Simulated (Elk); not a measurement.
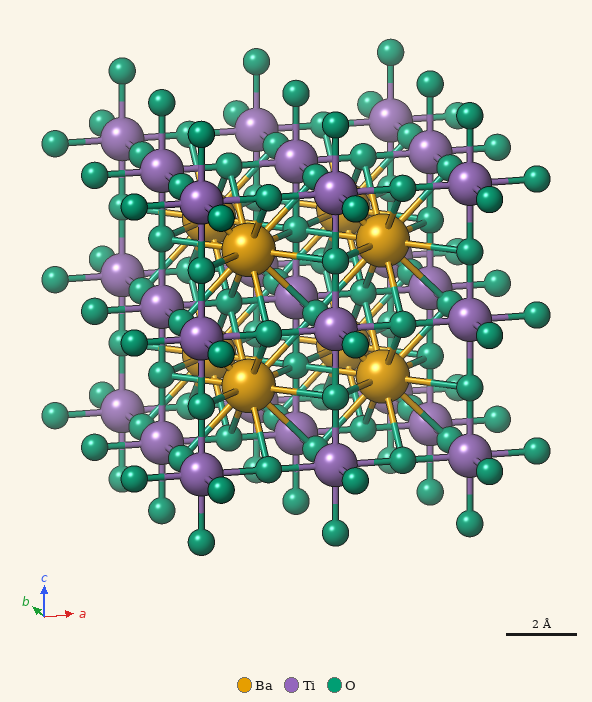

*The structure as given in the input (ball-and-stick view of the cell of the calculation, repeated 2 × 2 × 2, seen slightly off an axis; bonded neighbours outside the cell are drawn too). An atom can appear more than once, as a periodic image.*

## BaTiO3: single-point calculation (part 1 of 2)

The run: single-point calculation of BaTiO3 (Pm-3m, 5 atoms in the cell). Method and program: DFT, TB-mBJ exchange potential with LDA correlation, all-electron APW+lo, Dirac cores, scalar-relativistic bands, no spin polarisation (Elk 11.2.3 (patched build)).

The structure derives from an entry of the Crystallography Open Database. The run did not end well. It belongs to a series of runs on one base structure; here: TB-mBJ exchange potential.

## The input (elk.in)
```
tasks
  0
  21
  10

xctype
  100 208 12

rgkmax
  8.0

gmaxvr
  16.0

lmaxapw
  10

lmaxo
  7

lmaxi
  3

nrmtscf
  2.0

nempty
  8

epspot
  0.6

epsengy
  1e-07

maxscl
  80

hmaxvr
  6.0

lradstp
  4

swidth
  0.001

mixtype
  1

beta0
  0.15

tforce
  .false.

sppath
  './'

avec
  7.57269949921 0.00000000000 0.00000000000
  0.00000000000 7.57269949921 0.00000000000
  0.00000000000 0.00000000000 7.57269949921

atoms
  3
  'Ba.in'
  1
  0.500000000000 0.500000000000 0.500000000000   0.000 0.000 0.000
  'Ti.in'
  1
  0.000000000000 0.000000000000 0.000000000000   0.000 0.000 0.000
  'O.in'
  3
  0.500000000000 0.000000000000 0.000000000000   0.000 0.000 0.000
  0.000000000000 0.500000000000 0.000000000000   0.000 0.000 0.000
  0.000000000000 0.000000000000 0.500000000000   0.000 0.000 0.000

ngridk
  6 6 6

wplot
  120 100 1
  -0.55 0.3

plot1d
  8 30
  0.0000000000 0.0000000000 0.0000000000
  0.0000000000 0.5000000000 0.0000000000
  0.5000000000 0.5000000000 0.0000000000
  0.0000000000 0.0000000000 0.0000000000
  0.5000000000 0.5000000000 0.5000000000
  0.0000000000 0.5000000000 0.0000000000
  0.5000000000 0.5000000000 0.5000000000
  0.5000000000 0.5000000000 0.0000000000
```

Run on 2 threads of Arm Neoverse V1, 24 GiB of memory available, shared host.

Run as:
```bash
OMP_NUM_THREADS=2 elk
```

## Standard output
```
┌─────────────────────────────────┐
│ Elk code version 11.2.3 started │
└─────────────────────────────────┘

┌──────────────────┐
│ Current task : 0 │
└──────────────────┘

Info(findsymcrys): atomic basis shift (lattice) :
  0.5000000000      0.5000000000      0.5000000000
See GEOMETRY.OUT for new atomic positions

Warning(occupy): minimum eigenvalue less than minimum linearisation energy :   -34.19768150      -5.251500000
 for s.c. loop 4

Warning(linengy): could not find 4 linearisation energies in s.c. loop 6

Warning(occupy): minimum eigenvalue less than minimum linearisation energy :   -31.59347004      -5.251500000
 for s.c. loop 6

Warning(linengy): could not find 5 linearisation energies in s.c. loop 7

Warning(occupy): minimum eigenvalue less than minimum linearisation energy :   -90.24038624      -5.251500000
 for s.c. loop 7

Warning(linengy): could not find 5 linearisation energies in s.c. loop 8

Warning(occupy): minimum eigenvalue less than minimum linearisation energy :   -8.488504774      -5.251500000
 for s.c. loop 8

Warning(linengy): could not find 6 linearisation energies in s.c. loop 9

Warning(occupy): minimum eigenvalue less than minimum linearisation energy :   -97055.15530      -5.251500000
 for s.c. loop 9

Warning(rhonorm): total charge density incorrect for s.c. loop 9
 Calculated :    96.33733401
 Required   :    102.0000000

Warning(linengy): could not find 5 linearisation energies in s.c. loop 10

Warning(occupy): minimum eigenvalue less than minimum linearisation energy :   -57152.84374      -5.251500000
 for s.c. loop 10

Warning(linengy): could not find 4 linearisation energies in s.c. loop 11

Warning(occupy): minimum eigenvalue less than minimum linearisation energy :   -9692.064958      -5.251500000
 for s.c. loop 11

Warning(linengy): could not find 5 linearisation energies in s.c. loop 12

Warning(linengy): could not find 5 linearisation energies in s.c. loop 13

Warning(occupy): minimum eigenvalue less than minimum linearisation energy :   -64.25945364      -5.251500000
 for s.c. loop 13

Warning(linengy): could not find 2 linearisation energies in s.c. loop 14

Warning(occupy): minimum eigenvalue less than minimum linearisation energy :   -8.717575174      -5.251500000
 for s.c. loop 14

Warning(linengy): could not find 5 linearisation energies in s.c. loop 15

Warning(occupy): minimum eigenvalue less than minimum linearisation energy :   -174.7895879      -5.251500000
 for s.c. loop 15

Warning(linengy): could not find 4 linearisation energies in s.c. loop 16

Warning(occupy): minimum eigenvalue less than minimum linearisation energy :   -3529.754873      -5.251500000
 for s.c. loop 16

Warning(linengy): could not find 1 linearisation energies in s.c. loop 17

Warning(occupy): minimum eigenvalue less than minimum linearisation energy :   -3865.909053      -5.251500000
 for s.c. loop 17

Warning(linengy): could not find 6 linearisation energies in s.c. loop 18

Warning(rhonorm): total charge density incorrect for s.c. loop 18
 Calculated :    101.8174469
 Required   :    102.0000000

Warning(linengy): could not find 5 linearisation energies in s.c. loop 19

Warning(linengy): could not find 4 linearisation energies in s.c. loop 20

Warning(linengy): could not find 6 linearisation energies in s.c. loop 21

Warning(occupy): minimum eigenvalue less than minimum linearisation energy :   -1296.627733      -5.251500000
 for s.c. loop 21

Warning(linengy): could not find 6 linearisation energies in s.c. loop 22

Warning(occupy): could not find Fermi energy

Warning(rhonorm): total charge density incorrect for s.c. loop 22
 Calculated :    102.1676124
 Required   :    102.0000000

Warning(linengy): could not find 6 linearisation energies in s.c. loop 23

Warning(occupy): minimum eigenvalue less than minimum linearisation energy :   -106.1415272      -5.251500000
 for s.c. loop 23

Warning(occupy): could not find Fermi energy

Warning(rhonorm): total charge density incorrect for s.c. loop 23
 Calculated :    100.5757141
 Required   :    102.0000000

Warning(linengy): could not find 6 linearisation energies in s.c. loop 24

Warning(occupy): could not find Fermi energy

Warning(rhonorm): total charge density incorrect for s.c. loop 24
 Calculated :    102.1293857
 Required   :    102.0000000

Warning(linengy): could not find 6 linearisation energies in s.c. loop 25

Warning(occupy): minimum eigenvalue less than minimum linearisation energy :   -445.3317882      -5.251500000
 for s.c. loop 25

Warning(linengy): could not find 5 linearisation energies in s.c. loop 26

Warning(occupy): minimum eigenvalue less than minimum linearisation energy :   -1084.098685      -5.251500000
 for s.c. loop 26

Warning(linengy): could not find 4 linearisation energies in s.c. loop 27

Warning(occupy): minimum eigenvalue less than minimum linearisation energy :   -89.64667652      -5.251500000
 for s.c. loop 27

Warning(linengy): could not find 4 linearisation energies in s.c. loop 28

Warning(occupy): minimum eigenvalue less than minimum linearisation energy :   -192.8942856      -5.251500000
 for s.c. loop 28

Warning(linengy): could not find 3 linearisation energies in s.c. loop 29

Warning(occupy): minimum eigenvalue less than minimum linearisation energy :   -183.5622627      -5.251500000
 for s.c. loop 29

Warning(linengy): could not find 4 linearisation energies in s.c. loop 30

Warning(occupy): minimum eigenvalue less than minimum linearisation energy :   -112.8359829      -5.251500000
 for s.c. loop 30

Warning(linengy): could not find 6 linearisation energies in s.c. loop 31

Warning(occupy): minimum eigenvalue less than minimum linearisation energy :   -16.12390376      -5.251500000
 for s.c. loop 31

Warning(linengy): could not find 4 linearisation energies in s.c. loop 32

Warning(linengy): could not find 5 linearisation energies in s.c. loop 33

Warning(linengy): could not find 5 linearisation energies in s.c. loop 34

Warning(linengy): could not find 6 linearisation energies in s.c. loop 35

Warning(linengy): could not find 3 linearisation energies in s.c. loop 36

Warning(linengy): could not find 4 linearisation energies in s.c. loop 37

Warning(linengy): could not find 5 linearisation energies in s.c. loop 38

Warning(linengy): could not find 6 linearisation energies in s.c. loop 39

Warning(linengy): could not find 4 linearisation energies in s.c. loop 40

Warning(linengy): could not find 3 linearisation energies in s.c. loop 42

Warning(occupy): minimum eigenvalue less than minimum linearisation energy :   -488.8602187      -5.251500000
 for s.c. loop 42

Warning(linengy): could not find 5 linearisation energies in s.c. loop 43

Warning(occupy): minimum eigenvalue less than minimum linearisation energy :   -482.9683131      -5.251500000
 for s.c. loop 43

Warning(linengy): could not find 4 linearisation energies in s.c. loop 44

Warning(occupy): minimum eigenvalue less than minimum linearisation energy :   -238.4288695      -5.251500000
 for s.c. loop 44

Warning(linengy): could not find 6 linearisation energies in s.c. loop 45

Warning(occupy): minimum eigenvalue less than minimum linearisation energy :   -397.6950507      -5.251500000
 for s.c. loop 45

Warning(linengy): could not find 5 linearisation energies in s.c. loop 46

Warning(occupy): minimum eigenvalue less than minimum linearisation energy :   -48.17251401      -5.251500000
 for s.c. loop 46

Warning(linengy): could not find 4 linearisation energies in s.c. loop 47

Warning(occupy): minimum eigenvalue less than minimum linearisation energy :   -6.456778824      -5.251500000
 for s.c. loop 47

Warning(linengy): could not find 6 linearisation energies in s.c. loop 48

Warning(occupy): minimum eigenvalue less than minimum linearisation energy :   -121.9239975      -5.251500000
 for s.c. loop 48

Warning(rhonorm): total charge density incorrect for s.c. loop 48
 Calculated :    95.73449279
 Required   :    102.0000000

Warning(linengy): could not find 3 linearisation energies in s.c. loop 49

Warning(occupy): minimum eigenvalue less than minimum linearisation energy :   -70.96244256      -5.251500000
 for s.c. loop 49

Warning(rhonorm): total charge density incorrect for s.c. loop 49
 Calculated :    95.97632862
 Required   :    102.0000000

Warning(linengy): could not find 5 linearisation energies in s.c. loop 50

Warning(occupy): minimum eigenvalue less than minimum linearisation energy :   -20.27851636      -5.251500000
 for s.c. loop 50

Warning(linengy): could not find 4 linearisation energies in s.c. loop 51

Warning(occupy): minimum eigenvalue less than minimum linearisation energy :   -6.342434654      -5.251500000
 for s.c. loop 51

Warning(linengy): could not find 5 linearisation energies in s.c. loop 52

Warning(linengy): could not find 6 linearisation energies in s.c. loop 53

Warning(occupy): could not find Fermi energy

Warning(rhonorm): total charge density incorrect for s.c. loop 53
 Calculated :    102.1085477
 Required   :    102.0000000

Warning(linengy): could not find 6 linearisation energies in s.c. loop 54

Warning(occupy): minimum eigenvalue less than minimum linearisation energy :   -34.49244263      -5.251500000
 for s.c. loop 54

Warning(occupy): could not find Fermi energy

Warning(linengy): could not find 6 linearisation energies in s.c. loop 55

Warning(occupy): minimum eigenvalue less than minimum linearisation energy :   -2164.359456      -5.251500000
 for s.c. loop 55

Warning(linengy): could not find 6 linearisation energies in s.c. loop 56

Warning(occupy): could not find Fermi energy

Warning(linengy): could not find 5 linearisation energies in s.c. loop 57

Warning(occupy): minimum eigenvalue less than minimum linearisation energy :   -118.5989885      -5.251500000
 for s.c. loop 57

Warning(occupy): could not find Fermi energy

Warning(linengy): could not find 6 linearisation energies in s.c. loop 58

Warning(occupy): could not find Fermi energy

Warning(linengy): could not find 5 linearisation energies in s.c. loop 59

Warning(occupy): minimum eigenvalue less than minimum linearisation energy :   -108.5669322      -5.251500000
 for s.c. loop 59

Warning(linengy): could not find 6 linearisation energies in s.c. loop 60

Warning(occupy): minimum eigenvalue less than minimum linearisation energy :   -570.3943440      -5.251500000
 for s.c. loop 60

Warning(linengy): could not find 4 linearisation energies in s.c. loop 61

Warning(occupy): minimum eigenvalue less than minimum linearisation energy :   -218.1089438      -5.251500000
 for s.c. loop 61

Warning(linengy): could not find 5 linearisation energies in s.c. loop 62

Warning(occupy): minimum eigenvalue less than minimum linearisation energy :   -2202.809792      -5.251500000
 for s.c. loop 62

Warning(linengy): could not find 3 linearisation energies in s.c. loop 63

Warning(linengy): could not find 1 linearisation energies in s.c. loop 64

Warning(gndstate): failed to reach self-consistency after 80 loops

Warning(gndstate): core states of species 1 leak from the muffin-tin :   0.1577199246E-03

┌───────────────────┐
│ Current task : 21 │
└───────────────────┘

Info(bandstr):
 Band structure plot written to BAND_Sss_Aaaaa.OUT
 for all species and atoms

 Columns in the file are :
  distance, eigenvalue, total atomic character, l character (l = 0...3)

 Fermi energy is at zero in plot

 Vertex location lines written to BANDLINES.OUT

┌───────────────────┐
│ Current task : 10 │
└───────────────────┘

Info(writedos):
 Total density of states written to TDOS.OUT

 Partial density of states written to PDOS_Sss_Aaaaa.OUT
 for all species and atoms

 Spin-quantisation axis :    0.000000000       0.000000000       1.000000000

 Eigenvalues of a random matrix symmetrised with the site
 symmetries in the Yₗₘ basis written to ELMIREP.OUT for all
 species and atoms. Degenerate eigenvalues correspond to
 irreducible representations of each site symmetry group

 Interstitial density of states written to IDOS.OUT

 Fermi energy is at zero in plots

 DOS units are states/Hartree/unit cell

┌──────────────────┐
│ Elk code stopped │
└──────────────────┘
```

## INFO.OUT (set-up, first and last loops)
```
┌─────────────────────────┐
│ Elk code version 11.2.3 │
└─────────────────────────┘

All units are atomic (Hartree, Bohr, etc.)

┌─────────────────────────────────────────────────┐
│ Ground-state run starting from atomic densities │
└─────────────────────────────────────────────────┘

Lattice vectors :
   7.572699499       0.000000000       0.000000000
   0.000000000       7.572699499       0.000000000
   0.000000000       0.000000000       7.572699499

Reciprocal lattice vectors :
  0.8297153885       0.000000000       0.000000000
   0.000000000      0.8297153885       0.000000000
   0.000000000       0.000000000      0.8297153885

Unit cell volume      :    434.2623421
Brillouin zone volume :   0.5711989951

Muffin-tin inner radius fraction :   0.1000000000E-01

Nuclei treated as point charges

Species : 1 (Ba)
 parameters loaded from : Ba.in
 name : barium
 nuclear charge    :   -56.00000000
 electronic charge :    56.00000000
 atomic mass :    250331.8071
 muffin-tin radius :    2.310000000
 number of radial points in muffin-tin :   1397
 inner part over the whole radius :   0.9735849900E-02
 number on inner part of muffin-tin    :   1009
 approximate nuclear radius :   0.9171481901E-04
 number of mesh points to nuclear radius :    548
 atomic positions (lattice), magnetic fields (Cartesian) :
  1 :   0.00000000  0.00000000  0.00000000    0.00000000  0.00000000  0.00000000

Species : 2 (Ti)
 parameters loaded from : Ti.in
 name : titanium
 nuclear charge    :   -22.00000000
 electronic charge :    22.00000000
 atomic mass :    87256.20317
 muffin-tin radius :    1.980000000
 number of radial points in muffin-tin :    997
 inner part over the whole radius :   0.9664785084E-02
 number on inner part of muffin-tin    :    709
 approximate nuclear radius :   0.6805665174E-04
 number of mesh points to nuclear radius :    359
 atomic positions (lattice), magnetic fields (Cartesian) :
  1 :   0.50000000  0.50000000  0.50000000    0.00000000  0.00000000  0.00000000
```

Time and hardware: the Elk run behind this (5 atoms in its input) lasted 6.9 min of wall time on 2 threads of Arm Neoverse V1. The machine was shared with other jobs, which can slow a run.
